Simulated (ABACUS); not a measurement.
Geometry relaxation, with input and output: BN (part 2 of 2)

Continued. System: BN (F-43m, 2 atoms in the cell). Method: Kohn-Sham DFT of a periodic cell, LDA, PseudoDojo NC SR 0.4.1 LDA standard, no spin polarisation (ABACUS 3.10.1); cutoff 1142.88 eV, 10×10×10 k-mesh, fermi-dirac of 0.05 eV. The structure derives from a Materials Project entry.

Geometry of the input (Å; fractional positions):
```
0.0000  1.8130  1.8130
1.8130  0.0000  1.8130
1.8130  1.8130  0.0000
N  0.7500  0.7500  0.7500
B  0.0000  0.0000  0.0000
```

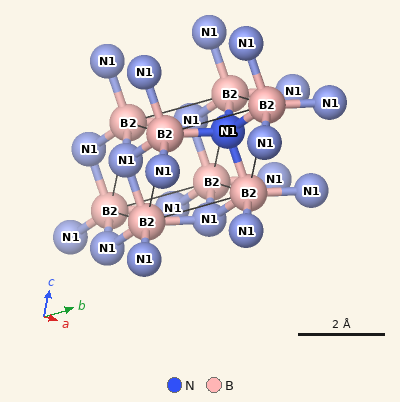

Figure 1. The geometry at step 3 of the log (ball-and-stick view of the cell of the calculation, seen slightly off an axis; neighbours outside the cell are drawn fainter; atoms are numbered from 1 in the order of the input).

The program's output, continued:
```
 SETUP K-POINTS
                                    nspin = 1
                   Input type of k points = Monkhorst-Pack(Gamma)
                                   nkstot = 1000
                       right hand lattice = 1
(for reciprocal lattice: )
                             BRAVAIS TYPE = 2
                     BRAVAIS LATTICE NAME = 02. Cubic I (body-centered)
                                    ibrav = 2
                       right hand lattice = 1
(for k-lattice: )
                             BRAVAIS TYPE = 2
                     BRAVAIS LATTICE NAME = 02. Cubic I (body-centered)
                                    ibrav = 2
                       right hand lattice = 1
                        ROTATION MATRICES = 48
                               nkstot_ibz = 47
K-POINTS REDUCTION ACCORDING TO SYMMETRY
     IBZ    DIRECT_X    DIRECT_Y    DIRECT_Z  WEIGHT  ibz2bz
       1  0.00000000  0.00000000  0.00000000  0.0010       0
       2  0.10000000  0.10000000  0.10000000  0.0080       1
       3  0.20000000  0.20000000  0.20000000  0.0080       2
       4  0.30000000  0.30000000  0.30000000  0.0080       3
       5  0.40000000  0.40000000  0.40000000  0.0080       4
       6  0.50000000  0.50000000  0.50000000  0.0040       5
       7  0.10000000  0.10000000  0.00000000  0.0060      11
       8  0.20000000  0.20000000  0.10000000  0.0240      12
       9  0.30000000  0.30000000  0.20000000  0.0240      13
      10  0.40000000  0.40000000  0.30000000  0.0240      14
      11  0.50000000  0.50000000  0.40000000  0.0240      15
      12  0.50000000  0.40000000  0.40000000  0.0240      16
      13  0.40000000  0.30000000  0.30000000  0.0240      17
      14  0.30000000  0.20000000  0.20000000  0.0240      18
      15  0.10000000  0.10000000  0.20000000  0.0120      19
      16  0.20000000  0.20000000  0.00000000  0.0060      22
      17  0.30000000  0.30000000  0.10000000  0.0240      23
      18  0.40000000  0.40000000  0.20000000  0.0240      24
      19  0.50000000  0.50000000  0.30000000  0.0240      25
      20 -0.40000000  0.40000000  0.40000000  0.0240      26
      21  0.50000000  0.30000000  0.30000000  0.0240      27
      22  0.40000000  0.20000000  0.20000000  0.0120      28
      23  0.30000000  0.30000000  0.00000000  0.0060      33
      24  0.40000000  0.40000000  0.10000000  0.0240      34
      25  0.50000000  0.50000000  0.20000000  0.0240      35
      26 -0.30000000  0.40000000  0.40000000  0.0240      36
      27 -0.40000000  0.30000000  0.30000000  0.0120      37
      28  0.40000000  0.40000000  0.00000000  0.0060      44
      29  0.50000000  0.50000000  0.10000000  0.0240      45
      30 -0.20000000  0.40000000  0.40000000  0.0120      46
[... 17 further k points ...]

                               nkstot now = 47
[... K-POINTS DIRECT COORDINATES: 47 rows ...]

           k-point number in this process = 12
       minimum distributed K point number = 11
[... stars of the k points ...]

[... K-POINTS CARTESIAN COORDINATES: 12 rows ...]

[... K-POINTS DIRECT COORDINATES: 12 rows ...]

 SETUP PLANE WAVES FOR WAVE FUNCTIONS
     energy cutoff for wavefunc (unit:Ry) = 84
              fft grid for wave functions = [ 27, 27, 27 ]
                    number of plane waves = 1291
                         number of sticks = 163

 PARALLEL PW FOR WAVE FUNCTIONS
     PROC   COLUMNS(POT)             PW
        1            163           1291
 --------------- sum -------------------
        1            163           1291

 SETUP NONLOCAL PSEUDOPOTENTIALS IN PLANE WAVE BASIS
 N non-local projectors:
 projector 1 L=0
 projector 2 L=0
 projector 3 L=1
 projector 4 L=1
 B non-local projectors:
 projector 1 L=0
 projector 2 L=0
 projector 3 L=1
 projector 4 L=1
      TOTAL NUMBER OF NONLOCAL PROJECTORS = 16

 Init Non-Local PseudoPotential table :
 Init Non-Local-Pseudopotential done.

                                     npwx = 1017

 Make real space PAO into reciprocal space.
       max mesh points in Pseudopotential = 1001
     dq(describe PAO in reciprocal space) = 0.01
                                    max q = 1104

 number of pseudo atomic orbitals for N is 2
WARNING: norm of atomic wavefunction # 2 of atomic type N is 0.999999, renormalized

 number of pseudo atomic orbitals for B is 2
WARNING: norm of atomic wavefunction # 1 of atomic type B is 0.999999, renormalized
WARNING: norm of atomic wavefunction # 2 of atomic type B is 0.999896, renormalized

 -------------------------------------------
 SELF-CONSISTENT
 -------------------------------------------
                                 init_chg = atomic

 PW ALGORITHM --------------- ION=   1  ELEC=   1--------------------------------

 Density error is 0.223487665366
                          Error Threshold = 0.01
----------------------------------------------------------
     Energy           Rydberg                 eV
----------------------------------------------------------
 E_KohnSham     -26.7929583486       -364.5368998176
 E_Harris       -25.7342023016       -350.1317847864
 E_Fermi        1.0069981952         13.7009133310
----------------------------------------------------------

 PW ALGORITHM --------------- ION=   1  ELEC=   2--------------------------------

 Density error is 0.0560699097544
                          Error Threshold = 0.00279359581707
----------------------------------------------------------
     Energy           Rydberg                 eV
----------------------------------------------------------
 E_KohnSham     -26.8388211621       -365.1608954077
 E_Harris       -27.2841066555       -371.2193153547
 E_Fermi        0.9394782056         12.7822567424
----------------------------------------------------------

 PW ALGORITHM --------------- ION=   1  ELEC=   3--------------------------------

 Density error is 0.00179705173297
                          Error Threshold = 0.00070087387193
----------------------------------------------------------
     Energy           Rydberg                 eV
----------------------------------------------------------
 E_KohnSham     -26.8506080946       -365.3212648512
 E_Harris       -26.7533871301       -363.9985057687
 E_Fermi        0.9206899514         12.5266294300
----------------------------------------------------------

 PW ALGORITHM --------------- ION=   1  ELEC=   4--------------------------------

 Density error is 2.17134359485e-05
                          Error Threshold = 2.24631466621e-05
----------------------------------------------------------
     Energy           Rydberg                 eV
----------------------------------------------------------
 E_KohnSham     -26.8509165478       -365.3254615727
 E_Harris       -26.8434968350       -365.2245112003
 E_Fermi        0.9292786547         12.6434847342
----------------------------------------------------------

 PW ALGORITHM --------------- ION=   1  ELEC=   5--------------------------------

 Density error is 7.09953425658e-07
                          Error Threshold = 2.71417949356e-07
----------------------------------------------------------
     Energy           Rydberg                 eV
----------------------------------------------------------
 E_KohnSham     -26.8509218617       -365.3255338722
 E_Harris       -26.8517599180       -365.3369362127
 E_Fermi        0.9294390747         12.6456673600
----------------------------------------------------------

 PW ALGORITHM --------------- ION=   1  ELEC=   6--------------------------------

 Density error is 2.51318480504e-09
                          Error Threshold = 8.87441782073e-09
----------------------------------------------------------
     Energy           Rydberg                 eV
----------------------------------------------------------
 E_KohnSham     -26.8509219549       -365.3255351399
 E_KS(sigma->0) -26.8509219549       -365.3255351399
 E_Harris       -26.8509523888       -365.3259492146
 E_band         2.0002489966         27.2147837729
 E_one_elec     4.9860017619         67.8380341998
 E_Hartree      3.4917485095         47.5076757125
 E_xc           -8.7427234219        -118.9508545759
 E_Ewald        -26.5859488044       -361.7203904763
 E_entropy(-TS) -0.0000000000        -0.0000000000
 E_descf        0.0000000000         0.0000000000
 E_exx          0.0000000000         0.0000000000
 E_Fermi        0.9294253125         12.6454801160
----------------------------------------------------------

 charge density convergence is achieved
 final etot is -365.32553514 eV
 EFERMI = 12.645480116 eV

 STATE ENERGY(eV) AND OCCUPATIONS    NSPIN == 1
 1/12 kpoint (Cartesian) = 0.0000 0.0000 0.0000 (965 pws)
       1       -9.01816     0.00200000
       2        11.3640     0.00200000
       3        11.3640     0.00200000
       4        11.3640     0.00200000
       5        20.2403    2.15335e-69
       6        20.2403    2.15335e-69
       7        20.2403    2.15335e-69
       8        22.2556    6.73648e-87

 2/12 kpoint (Cartesian) = 0.027920 0.027920 0.027920 (980 pws)
       1       -8.76863      0.0160000
       2        10.0826      0.0160000
       3        11.0999      0.0160000
       4        11.0999      0.0160000
       5        20.5887    1.62370e-71
       6        20.6347    6.46563e-72
       7        20.6347    6.46563e-72
       8        22.9780        0.00000

 3/12 kpoint (Cartesian) = 0.055840 0.055840 0.055840 (989 pws)
       1       -8.03242      0.0160000
       2        7.32715      0.0160000
       3        10.5082      0.0160000
       4        10.5082      0.0160000
       5        21.0963    6.32152e-76
       6        21.4475    5.63757e-79
       7        21.4475    5.63757e-79
       8        24.5050        0.00000

 4/12 kpoint (Cartesian) = 0.083760 0.083760 0.083760 (1002 pws)
       1       -6.86194      0.0160000
       2        4.30615      0.0160000
       3        9.91129      0.0160000
       4        9.91129      0.0160000
       5        21.5547    6.60455e-80
       6        22.0220    5.76705e-84
       7        22.0220    5.76705e-84
       8        25.7543        0.00000

 5/12 kpoint (Cartesian) = 0.11168 0.11168 0.11168 (1017 pws)
       1       -5.44540      0.0160000
       2        1.66705      0.0160000
       3        9.50118      0.0160000
       4        9.50118      0.0160000
       5        21.8803    9.81018e-83
       6        22.1661    3.23006e-85
       7        22.1661    3.23006e-85
       8        26.4371        0.00000

 6/12 kpoint (Cartesian) = 0.13960 0.13960 0.13960 (1008 pws)
       1       -4.59271     0.00800000
       2       0.391544     0.00800000
       3        9.35767     0.00800000
       4        9.35767     0.00800000
       5        21.9953    4.91564e-84
       6        22.1579    1.90085e-85
       7        22.1579    1.90085e-85
       8        26.6498        0.00000

[... levels at 6 further k points ...]

------------------------------------------------------------------------------------------
 TOTAL-FORCE (eV/Angstrom)
------------------------------------------------------------------------------------------
                        N1         0.0000000000         0.0000000000         0.0000000000
                        B1         0.0000000000         0.0000000000         0.0000000000
------------------------------------------------------------------------------------------

----------------------------------------------------------------
 TOTAL-STRESS (KBAR)
----------------------------------------------------------------
         4.7234066501         0.0000000000         0.0000000000
        -0.0000000000         4.7234066501         0.0000000000
        -0.0000000000         0.0000000000         4.7234066501
----------------------------------------------------------------
 TOTAL-PRESSURE: 4.723407 KBAR

 --------------------------------------------
 !FINAL_ETOT_IS -365.3255351398963171 eV
 --------------------------------------------
```

File opt.log:
```
      Step          Energy          fmax
FIRE:    0     -365.307767        0.497679
FIRE:    1     -365.314426        0.396094
FIRE:    2     -365.322486        0.210521
FIRE:    3     -365.325512        0.024506
FIRE:    4     -365.325517        0.023182
FIRE:    5     -365.325525        0.020608
FIRE:    6     -365.325535        0.016932
```

Standard output:
```
ABACUS v3.10.1

               Atomic-orbital Based Ab-initio Computation at UStc

 dft_functional readin is: pz
 dft_functional in pseudopot file is: SLAPWNOGXNOGC
 Please make sure this is what you need
 dft_functional readin is: pz
 dft_functional in pseudopot file is: SLAPWNOGXNOGC
 Please make sure this is what you need
 UNIFORM GRID DIM        : 27 * 27 * 27
 UNIFORM GRID DIM(BIG)   : 27 * 27 * 27
 ---------------------------------------------------------
 Self-consistent calculations for electrons
 ---------------------------------------------------------
 SPIN    KPOINTS         PROCESSORS  THREADS
 1       47              4           4
 ---------------------------------------------------------
 Use plane wave basis
 ---------------------------------------------------------
 ELEMENT NATOM       XC
 N       1
 B       1
 ---------------------------------------------------------
 Initial plane wave basis and FFT box
 ---------------------------------------------------------
 -------------------------------------------
 SELF-CONSISTENT :
 -------------------------------------------
 START CHARGE      : atomic
 ITER       ETOT/eV          EDIFF/eV         DRHO
 DA1     -3.64536900e+02   0.00000000e+00   2.2349e-01
 DA2     -3.65160895e+02  -6.23995590e-01   5.6070e-02
 DA3     -3.65321265e+02  -1.60369443e-01   1.7971e-03
 DA4     -3.65325462e+02  -4.19672155e-03   2.1713e-05
 DA5     -3.65325534e+02  -7.22994265e-05   7.0995e-07
 DA6     -3.65325535e+02  -1.26773325e-06   2.5132e-09
----------------------------------------------------------------
 TOTAL-STRESS (KBAR)
----------------------------------------------------------------
         4.7234066501         0.0000000000         0.0000000000
        -0.0000000000         4.7234066501         0.0000000000
        -0.0000000000         0.0000000000         4.7234066501
----------------------------------------------------------------
 TOTAL-PRESSURE: 4.723407 KBAR
```

Trajectory as extended XYZ (Å, eV, eV/Å), 7 frames, from step=0 to step=6:
```
2
Lattice="0.0000 1.8130 1.8130 1.8130 0.0000 1.8130 1.8130 1.8130 0.0000" Properties=species:S:1:pos:R:3:forces:R:3 step=0 energy=-365.30777 pressure_GPa=-13.38
N     2.7195    2.7195    2.7195    0.0000   0.0000   0.0000
B     0.0000    0.0000    0.0000    0.0000   0.0000   0.0000
2
Lattice="-0.0000 1.8085 1.8085 1.8085 -0.0000 1.8085 1.8085 1.8085 -0.0000" Properties=species:S:1:pos:R:3:forces:R:3 step=1 energy=-365.31443 pressure_GPa=-10.73
N     2.7127    2.7127    2.7127    0.0000   0.0000   0.0000
B     0.0000    0.0000    0.0000    0.0000   0.0000   0.0000
2
Lattice="-0.0000 1.8004 1.8004 1.8004 0.0000 1.8004 1.8004 1.8004 0.0000" Properties=species:S:1:pos:R:3:forces:R:3 step=2 energy=-365.32249 pressure_GPa=-5.78
N     2.7006    2.7006    2.7006    0.0000   0.0000   0.0000
B     0.0000    0.0000    0.0000    0.0000   0.0000   0.0000
2
Lattice="0.0000 1.7905 1.7905 1.7905 -0.0000 1.7905 1.7905 1.7905 -0.0000" Properties=species:S:1:pos:R:3:forces:R:3 step=3 energy=-365.32551 pressure_GPa=0.68
N     2.6858    2.6858    2.6858    0.0000   0.0000   0.0000
B     0.0000    0.0000    0.0000    0.0000   0.0000   0.0000
2
Lattice="-0.0000 1.7906 1.7906 1.7906 -0.0000 1.7906 1.7906 1.7906 0.0000" Properties=species:S:1:pos:R:3:forces:R:3 step=4 energy=-365.32552 pressure_GPa=0.65
N     2.6859    2.6859    2.6859    0.0000   0.0000   0.0000
B     0.0000    0.0000    0.0000    0.0000   0.0000   0.0000
2
Lattice="0.0000 1.7907 1.7907 1.7907 0.0000 1.7907 1.7907 1.7907 0.0000" Properties=species:S:1:pos:R:3:forces:R:3 step=5 energy=-365.32552 pressure_GPa=0.58
N     2.6860    2.6860    2.6860    0.0000   0.0000   0.0000
B     0.0000    0.0000    0.0000    0.0000   0.0000   0.0000
2
Lattice="0.0000 1.7908 1.7908 1.7908 0.0000 1.7908 1.7908 1.7908 0.0000" Properties=species:S:1:pos:R:3:forces:R:3 step=6 energy=-365.32554 pressure_GPa=0.47
N     2.6862    2.6862    2.6862    0.0000   0.0000   0.0000
B     0.0000    0.0000    0.0000    0.0000   0.0000   0.0000
```

Summary:

| quantity | value |
| --- | --- |
| outcome | converged |
| space group (tolerance 0.01 Å) | F-43m (216) |
| electrons treated | 8 |
| free energy | −365.3255 eV |
| Fermi energy | 12.645 eV |
| gap on the k-point mesh | 4.45 eV |
| pressure | 0.47 GPa |
| final volume | 11.49 Å³ |
| largest force (length of the vector) at the end | under 0.001 eV/Å |
| final cell | a = 2.533 Å, b = 2.533 Å, c = 2.533 Å, α = 60.00°, β = 60.00°, γ = 60.00° |
| hardware | 4 threads of Intel Xeon (Sapphire Rapids), 16 GiB of memory available, shared host |
